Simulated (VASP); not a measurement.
**Energy of NaH along an even scaling of the cell**

System: NaH (Pm-3m, 2 atoms in the cell).
Method: Kohn-Sham DFT of a periodic cell, PBE, VASP PAW PBE potentials, recommended, no spin polarisation (VASP 6.6.1).

The 7 runs differ only in the geometry, by an even scaling of the cell at fixed fractional positions. The structure derives from a Materials Project entry.

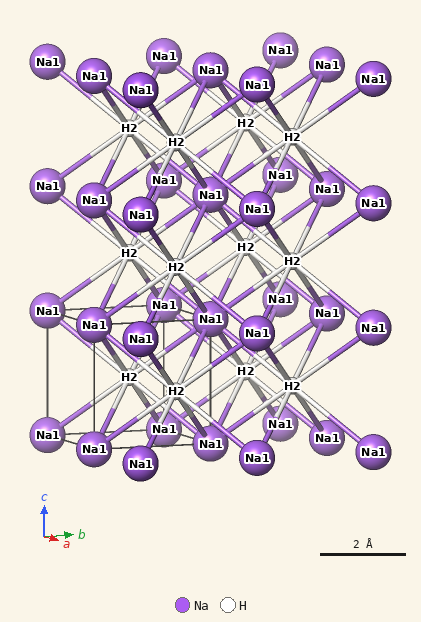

Figure 1. The structure of run 4 (ball-and-stick view of the cell of the calculation, repeated 2 × 2 × 3, seen slightly off an axis; atoms are numbered from 1 in the order of the input).

### INCAR of run 4
```
SYSTEM = NaH
  ALGO = Normal
  EDIFF = 1E-7
  ENCUT = 520
  GGA = PE
  ISIF = 2
  ISMEAR = -1
  LASPH = .TRUE.
  LCHARG = .FALSE.
  LREAL = .FALSE.
  LWAVE = .FALSE.
  NBANDS = 11
  NELM = 80
  PREC = Accurate
  SIGMA = 0.05
```

### KPOINTS of run 4
```
k-points
0
G
  9 9 9
  0 0 0
```

### POSCAR of run 4
```
NaH
1.0
    2.9551240000      0.0000000000      0.0000000000
    0.0000000000      2.9551240000      0.0000000000
    0.0000000000      0.0000000000      2.9551240000
Na H
1 1
Direct
    0.0000000000      0.0000000000      0.0000000000
    0.5000000000      0.5000000000      0.5000000000
```

Command:
```bash
cat potpaw_PBE.64/Na_pv/POTCAR potpaw_PBE.64/H/POTCAR > POTCAR
mpirun -np 1 vasp_std > vasp.out
```

Run 2 has the same physical settings and fractional positions; its lattice vectors (Å) are:
```
   2.915185    0.000000    0.000000
   0.000000    2.915185    0.000000
   0.000000    0.000000    2.915185
```

### Results, with one run withheld

```tsv
run	volume per atom (Å³)	free energy per atom, from the lowest run given (meV)	pressure (GPa)	gap on the mesh (eV)
1	12.129	5.19	1.90	1.53
2	12.387	?	?	?
3	12.645	0.84	0.70	1.51
4	12.903	0.01	0.18	1.50
5	13.161	0.00	−0.30	1.49
6	13.419	0.70	−0.73	1.48
7	13.677	2.08	−1.12	1.47
```

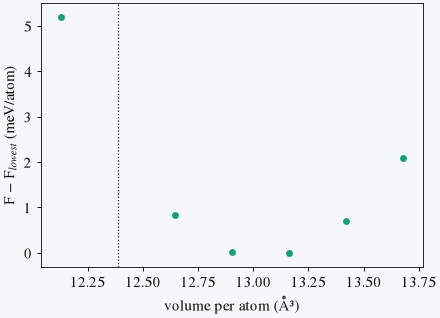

Figure 2. Free energy per atom of the runs given; the dotted line marks run 2.

What should run 2 give?

A cubic polynomial in V^(−2/3) (the Birch–Murnaghan form), fitted to the 6 runs given, misses them by at most 0.01 meV per atom. With x = V^(−2/3) − 0.18113 Å⁻², it reads F = −0.065442 + 82.415 x + 67043 x² − 83400 x³ (meV per atom). At run 2 it gives 2.53 meV per atom, and the run itself gives 2.53. The slope of the fit gives a pressure −dF/dV of 1.34 GPa there, and the run prints 1.27 GPa. The two needn't agree exactly: the fit is approximate, and the printed stress carries an error of its own. The fit has its minimum at 13.038 Å³ per atom, where V d²F/dV² gives 23.9 GPa: the bulk modulus at this level, since symmetry fixes the shape and the positions. The gap on the mesh goes, without turning, from 1.53 eV in run 1 to 1.47 eV in run 7; run 2 has 1.52 eV. These are gaps of this functional on this mesh, which can miss the band edges; they aren't the measured gap.

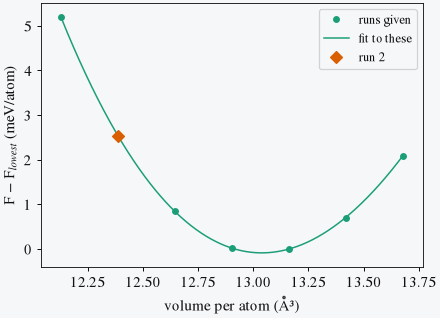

Figure 3. The fit and the withheld run.

### OSZICAR and lines of OUTCAR (run 2)
```
N       E                     dE             d eps       ncg     rms          rms(c)
DAV:   1     0.414585235510E+02    0.41459E+02   -0.45750E+03   794   0.757E+02
DAV:   2    -0.375221699266E+01   -0.45211E+02   -0.44498E+02   817   0.215E+02
DAV:   3    -0.522707021178E+01   -0.14749E+01   -0.14733E+01   915   0.357E+01
DAV:   4    -0.523534460809E+01   -0.82744E-02   -0.82740E-02   898   0.268E+00
DAV:   5    -0.523540690999E+01   -0.62302E-04   -0.62302E-04   884   0.240E-01    0.314E+00
DAV:   6    -0.487928029986E+01    0.35613E+00   -0.33944E-01   890   0.329E+00    0.149E+00
DAV:   7    -0.476526169813E+01    0.11402E+00   -0.37718E-01   866   0.256E+00    0.375E-01
DAV:   8    -0.476776460244E+01   -0.25029E-02   -0.91847E-03   848   0.110E+00    0.732E-02
DAV:   9    -0.476753588932E+01    0.22871E-03   -0.16407E-03   872   0.422E-01    0.284E-02
DAV:  10    -0.476751352023E+01    0.22369E-04   -0.10035E-04   861   0.574E-02    0.286E-03
DAV:  11    -0.476751430405E+01   -0.78382E-06   -0.11866E-06   878   0.741E-03    0.181E-03
DAV:  12    -0.476751434145E+01   -0.37395E-07   -0.12351E-07   848   0.286E-03
   1 F= -.47675143E+01 E0= -.47675143E+01  d E =-.797547E-08
[... from OUTCAR:]
  free energy    TOTEN  =        -4.76751434 eV
  energy without entropy =       -4.76751433  energy(sigma->0) =       -4.76751434
 E-fermi :   2.0384     XC(G=0):  -8.3031     alpha+bet : -8.1560
  free  energy   TOTEN  =        -4.7675143414 eV
  energy  without entropy=       -4.7675143335  energy(sigma->0) =       -4.76751434
```

Wall-clock times with 2 atoms in the input: PBE equation of state (6 runs), 4.6 to 4.8 s each; PBE single point, 4.8 s. They ran on one MPI rank of AMD EPYC 9R45 (Zen 5). The times give a sense of scale, and aren't a controlled comparison. The hosts were shared with other jobs.
